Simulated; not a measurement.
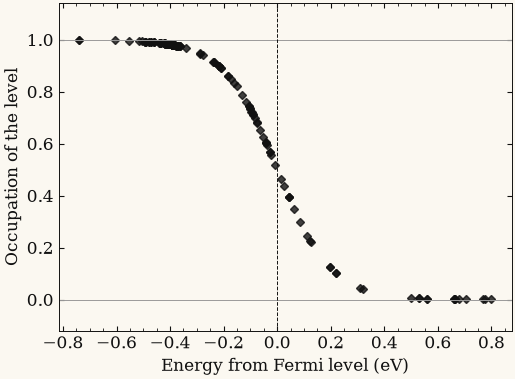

Occupations of the one-electron levels of the k mesh against their energy, from a run on HoAg, space group Pm-3m, 4 atoms in the cell, with the program.

Which smearing scheme was used (Fermi-Dirac, Gaussian, Methfessel-Paxton or cold), and about what width?

Answer. Fermi-Dirac smearing with a width of 0.1 eV. The occupations stay between 0 and 1 and have long exponential tails; the slope at the Fermi level is 1/(4 × width).

The run behind this (4 atoms in its input) needed 7 min of wall time on one thread of Intel Xeon 6975P-C (Granite Rapids), with a peak memory of 1.5 GiB. The host was shared, so the time is rough. The program was a development build.
